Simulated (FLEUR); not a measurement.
**A series of single points on CsI**

System: CsI (Fm-3m, 2 atoms in the cell).
Method: Kohn-Sham DFT of a periodic cell, PBE, all-electron, no spin polarisation (FLEUR MaX-R8.1 (later development tree)).

The 7 runs differ only in the geometry, by an even scaling of the cell at fixed fractional positions. The structure derives from a Materials Project entry.

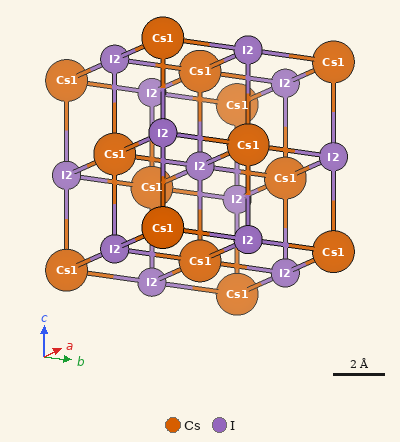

Figure 1. The structure of run 4 (ball-and-stick view of the cell 4 times as large as that of the calculation, set on its symmetry axes, seen at an oblique angle; atoms are numbered from 1 in the order of the input).

### Input of run 4
```
<?xml version="1.0" encoding="UTF-8" standalone="no"?>
<fleurInput fleurInputVersion="0.39">
   <comment>
      CsI                                                                                                 
   </comment>
   <calculationSetup>
      <cutoffs Kmax="4.1" Gmax="12.7" GmaxXC="12.7" numbands="0"/>
      <scfLoop itmax="60" minDistance="0.00001" maxIterBroyd="15" imix="Anderson" alpha="0.05" precondParam="0.0" spinf="2.0" sdNocoIR="T"/>
      <coreElectrons ctail="T" frcor="F" kcrel="0" coretail_lmax="0"/>
      <xcFunctional name="pbe" relativisticCorrections="F"/>
      <magnetism jspins="1"/>
      <soc l_soc="F" theta="0.0" phi="0.0" spav="F"/>
      <expertModes spex="0" secvar="F"/>
      <geometryOptimization l_f="T" forcealpha="1.0" forcemix="BFGS" epsdisp="0.0005" epsforce="0.0002"/>
      <ldaU l_linMix="F" mixParam="0.05" spinf="1.0"/>
   </calculationSetup>
   <cell>
      <bzIntegration valenceElectrons="42.0" mode="hist" fermiSmearingEnergy="0.00183747">
         <kPointListSelection listName="default-1"/>
         <!-- k-points included here -->
         <xi:include xmlns:xi="http://www.w3.org/2001/XInclude" href="kpts.xml"> </xi:include>
      </bzIntegration>
      <!-- symmetry operations included here -->
      <xi:include xmlns:xi="http://www.w3.org/2001/XInclude" href="sym.xml"> </xi:include>
      <bulkLattice scale="1.0">
         <bravaisMatrix>
            <row-1>    0.0000000000000000     7.3795340605900757     7.3795340605900757</row-1>
            <row-2>    7.3795340605900757     0.0000000000000000     7.3795340605900757</row-2>
            <row-3>    7.3795340605900757     7.3795340605900757     0.0000000000000000</row-3>
         </bravaisMatrix>
      </bulkLattice>
   </cell>
   <atomSpecies>
      <species name="Cesium (Cs)" element="Cs" atomicNumber="55">
         <mtSphere radius="2.66" gridPoints="879" logIncrement="0.015"/>
         <atomicCutoffs lmax="11" lnonsphr="8"/>
         <electronConfig flipSpins="F">
            <coreConfig>(1s1/2) (2s1/2) (2p1/2) (2p3/2) (3s1/2) (3p1/2) (3p3/2) (4s1/2) (3d3/2) (3d5/2) (4p1/2) (4p3/2)</coreConfig>
            <valenceConfig>(5s1/2) (4d3/2) (4d5/2) (5p1/2) (5p3/2) (6s1/2)</valenceConfig>
            <stateOccupation state="(6s1/2)" spinUp="0.500000" spinDown="0.500000"/>
         </electronConfig>
         <energyParameters s="6" p="5" d="4" f="4"/>
         <lo type="SCLO" l="0" n="5" eDeriv="0"/>
         <lo type="HELO" l="1" n="6" eDeriv="0"/>
         <lo type="HELO" l="1" n="6" eDeriv="1"/>
         <lo type="HELO" l="2" n="5" eDeriv="0"/>
         <lo type="HELO" l="2" n="5" eDeriv="1"/>
         <lo type="SCLO" l="3" n="4" eDeriv="2"/>
      </species>
      <species name="Iodine (I)" element="I" atomicNumber="53">
         <mtSphere radius="2.66" gridPoints="879" logIncrement="0.015"/>
         <atomicCutoffs lmax="11" lnonsphr="8"/>
         <electronConfig flipSpins="F">
            <coreConfig>(1s1/2) (2s1/2) (2p1/2) (2p3/2) (3s1/2) (3p1/2) (3p3/2) (4s1/2) (3d3/2) (3d5/2)</coreConfig>
            <valenceConfig>(4p1/2) (4p3/2) (5s1/2) (4d3/2) (4d5/2) (5p1/2) (5p3/2)</valenceConfig>
            <stateOccupation state="(5p1/2)" spinUp="0.833333" spinDown="0.833333"/>
            <stateOccupation state="(5p3/2)" spinUp="1.666667" spinDown="1.666667"/>
         </electronConfig>
         <energyParameters s="5" p="5" d="5" f="4"/>
         <lo type="SCLO" l="1" n="4" eDeriv="0"/>
         <lo type="SCLO" l="1" n="4" eDeriv="1"/>
         <lo type="SCLO" l="2" n="4" eDeriv="0"/>
         <lo type="SCLO" l="2" n="4" eDeriv="1"/>
         <lo type="SCLO" l="0" n="5" eDeriv="2"/>
         <lo type="SCLO" l="3" n="4" eDeriv="2"/>
      </species>
   </atomSpecies>
   <atomGroups>
      <atomGroup species="Cesium (Cs)">
         <relPos label="                   1">.0000000000 .0000000000 .0000000000</relPos>
         <force calculate="T" relaxXYZ="TTT"/>
      </atomGroup>
      <atomGroup species="Iodine (I)">
         <relPos label="                   2">1.000/2.000 1.000/2.000 1.000/2.000</relPos>
         <force calculate="T" relaxXYZ="TTT"/>
      </atomGroup>
   </atomGroups>
   <output dos="F" band="F" slice="F">
      <checks vchk="F" cdinf="F"/>
      <bandDOS minEnergy="-.5*Htr" maxEnergy="0.5*Htr" sigma="0.015" storeEVData="T"/>
      <vacuumDOS vacdos="F" integ="F" star="F" nstars="0" locx1="0.0" locy1="0.0" locx2="0.0" locy2="0.0" nstm="0" tworkf="0.0"/>
      <unfoldingBand unfoldBand="F" supercellX="1" supercellY="1" supercellZ="1"/>
      <plotting iplot="0" polar="F">
         <plot TwoD="T" vec1="  1.0  0.0  0.0" vec2="  0.0  1.0  0.0" vec3="  0.0  0.0  1.0" zero="  0.0  0.0  0.0" file="plot"/>
      </plotting>
      <chargeDensitySlicing numkpt="0" minEigenval="0.0" maxEigenval="0.0" nnne="0" pallst="F"/>
      <specialOutput eonly="F"/>
      <moessbauerParams electricFieldGradient="T" isomerShift="T" coreHyperfine="T" valenceHyperfine="T"/>
      <magneticCircularDichroism mcd="F" energyLo="-10.0" energyUp="0.0"/>
   </output>
  <!-- We include the file relax.xml here to enable relaxations (see documentation) -->
  <xi:include xmlns:xi="http://www.w3.org/2001/XInclude" href="relax.xml"> <xi:fallback/> </xi:include>
</fleurInput>
```

Command:
```bash
inpgen -f crystal.txt -profile fastHighL; fleur_MPI
```

Lattice vectors (Å) and fractional positions of run 4:
```
   0.000000    3.905081    3.905081
   3.905081    0.000000    3.905081
   3.905081    3.905081    0.000000
Cs  0.000000  0.000000  0.000000
I   0.500000  0.500000  0.500000
```

Run 3 has the same physical settings and fractional positions; its lattice vectors (Å) are:
```
   0.000000    3.878872    3.878872
   3.878872    0.000000    3.878872
   3.878872    3.878872    0.000000
```

### Results, with one run withheld

| run | volume per atom (Å³) | free energy per atom, from the lowest run given (meV) | gap on the mesh (eV) |
| --- | --- | --- | --- |
| 1 | 55.978 | 10.71 | 4.04 |
| 2 | 57.169 | 5.66 | 3.99 |
| 3 | 58.360 | ? | ? |
| 4 | 59.551 | 0.48 | 3.90 |
| 5 | 60.742 | 0.00 | 3.86 |
| 6 | 61.933 | 0.70 | 3.82 |
| 7 | 63.124 | 2.46 | 3.79 |

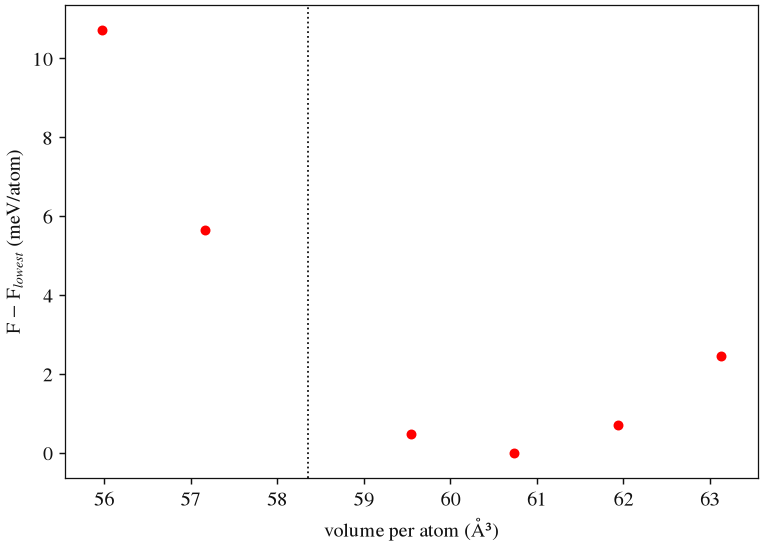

Figure 2. Free energy per atom of the runs given; the dotted line marks run 3.

What should run 3 give?

A cubic polynomial in V^(−2/3) (the Birch–Murnaghan form), fitted to the 6 runs given, misses them by under 0.01 meV per atom. With x = V^(−2/3) − 0.06550 Å⁻², it reads F = 0.39109 + 1166 x + 8.5096e+05 x² + 7.1639e+06 x³ (meV per atom). At run 3 it gives 2.31 meV per atom, and the run itself gives 2.31. The fit has its minimum at 60.611 Å³ per atom, where V d²F/dV² gives 8.25 GPa: the bulk modulus at this level, since symmetry fixes the shape and the positions. The gap on the mesh goes, without turning, from 4.04 eV in run 1 to 3.79 eV in run 7; run 3 has 3.95 eV. These are gaps of this functional on this mesh, which can miss the band edges; they aren't the measured gap.

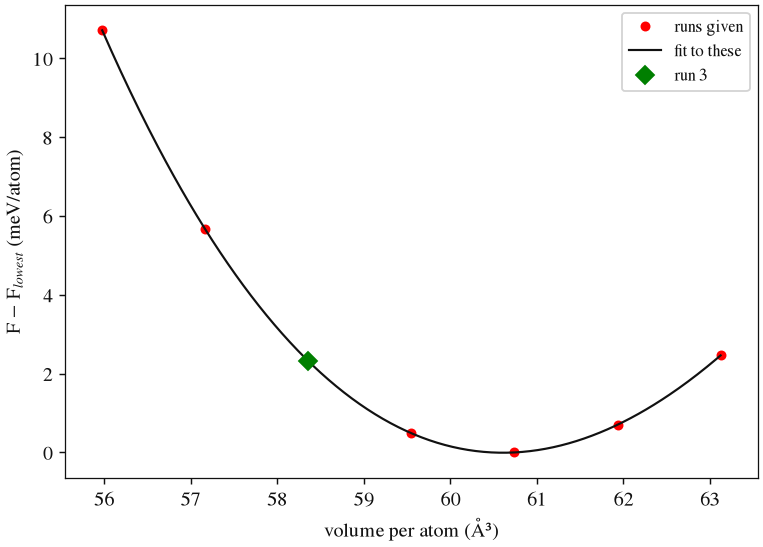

Figure 3. The fit and the withheld run.

### Output (run 3)
```
Welcome to FLEUR        (www.flapw.de)
      MaX-Release 8.1          (www.max-centre.eu)

 ========== k-point set info ==========
 Selected k-point list: default-1
 k-point list type: mesh
 6 x 6 x 6
 Number of k points: 16

 ------------Calculation Setup---------------------------
 Number of MPI-tasks      :            1
 Number of PE/node        :            1
 Number of OMP-threads    :            1
 Most efficient MPI parallelization for:
           1           2           4           8          16
 Additional eigenvalue parallelization possible
 Number of basis functions:         1025
 Approximate size of matrices (H+S) per k-point:         0.016 GB
 --------------------------------------------------------

 Iteration:     1   Distance:       3.40654212 me/bohr^3

 Iteration:     2   Distance:       3.18705436 me/bohr^3

 Iteration:     3   Distance:       1.56452184 me/bohr^3

 Iteration:     4   Distance:       0.60427047 me/bohr^3

 Iteration:     5   Distance:       0.46960570 me/bohr^3

 Iteration:     6   Distance:       0.04371066 me/bohr^3

 Iteration:     7   Distance:       0.04025524 me/bohr^3

 Iteration:     8   Distance:       0.01039084 me/bohr^3

 Iteration:     9   Distance:       0.00349525 me/bohr^3

 Iteration:    10   Distance:       0.00315087 me/bohr^3

 Iteration:    11   Distance:       0.00025651 me/bohr^3

 Iteration:    12   Distance:       0.00015005 me/bohr^3

 Iteration:    13   Distance:       0.00002108 me/bohr^3

 Iteration:    14   Distance:       0.00000517 me/bohr^3

 ********************************************************************
 Run finished successfully
 Stop message:
   all done
 ********************************************************************
```

Wall-clock times with 2 atoms in the input: PBE equation of state (6 runs), 90 s to 1.9 min each; PBE single point, 2.2 min. They ran on one thread of Arm Neoverse V1. Each time covers all that its run computed. The hosts were shared with other jobs, which can slow a run.
